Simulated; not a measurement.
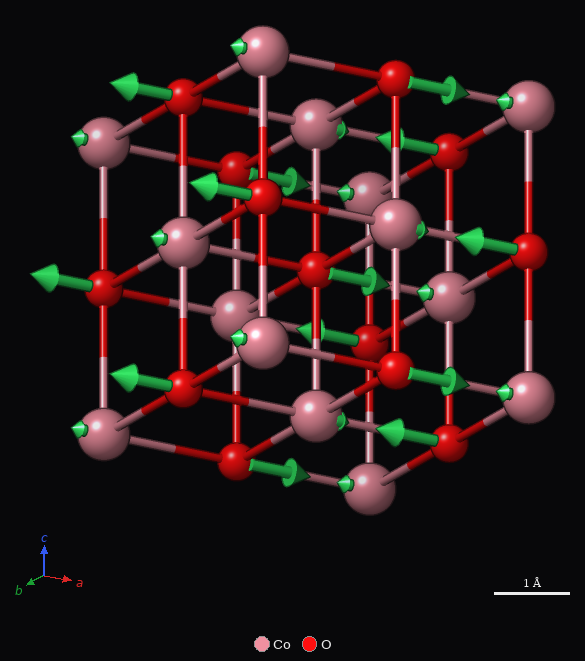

Normal modes of a crystal of CoO, at the zone centre of a doubled cell. The levels lie at 123i, 88i (×2), 178, 179 (×2), 305 (×2), 388 cm⁻¹. One mode is drawn. The green arrows give the relative displacements of the atoms. The picture is a ball-and-stick view of the conventional cell (2 times the calculation's cell), seen from a free direction. Lengths and directions refer to the drawn axes.

Level of theory: DFT PBEsol, scalar-relativistic, plane waves, PAW. Settings: plane-wave cutoff 420 eV; k-point mesh 20 × 20 × 14; occupations gaussian; smearing width 0.15 eV; collinear spin.

Question: To which level does it belong?

Answer: The level at 388 cm⁻¹. This is a non-degenerate mode, the highest level (2 lower levels are imaginary, so the structure is unstable) (the three translations aside). All motion is along a; atoms of one kind move against one another, with no net shift of any sublattice; it stretches short Co–O bonds (2.08 Å); the kinetic energy is shared as O 82 %, Co 18 %. It changes sign from one half of the doubled cell to the other: it belongs to the zone boundary, q = (0, 1/2, 1/2) in the reciprocal vectors of the undoubled cell.

Timing: the PBEsol phonon run behind this needed 5.2 min of wall time on 2 threads of virtual AMD Turin (Zen 5), with a peak memory of 2.2 GiB. Command: `dft run input.yaml --threads 2 --pin off --max-ram 5120MiB --backend cpu --events-out ev --progress --plain --runs-dir out`. The host was shared with other jobs. The program was a development build.
